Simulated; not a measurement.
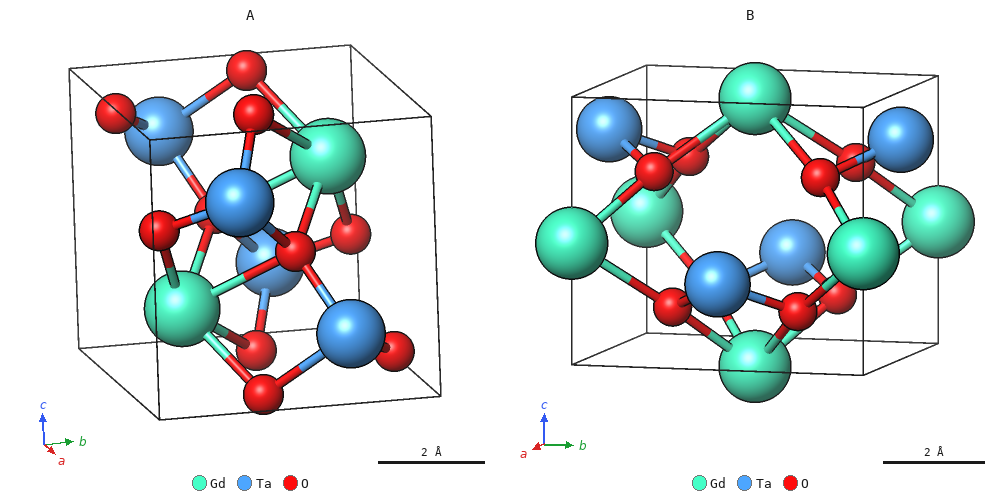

Two structures of GdTaO4, each relaxed to rest (conventional cells in solid outline, small ones repeated, not to one scale). Method: DFT PBE, scalar-relativistic, plane waves, PAW, with collinear spins.

### Identify the two structures.

A: 12 atoms a cell on a primitive monoclinic lattice, P2/c. B: 12 atoms a cell on a body-centred orthorhombic lattice, Imm2.

### A or B: which is lower in energy?

A is lower, by 751 meV/atom at this level of theory (energies at zero smearing). Volumes: A 12.9, B 14.4 Å³/atom.

One or both may be structure types tried for this composition rather than known phases.

Cost: of two timed runs behind this (inputs of 6 to 12 atoms), the shorter took 81 s of wall time and the longer 89 s, on 4 threads of Arm Neoverse V2. The hosts were shared with other jobs. The program was a development build.
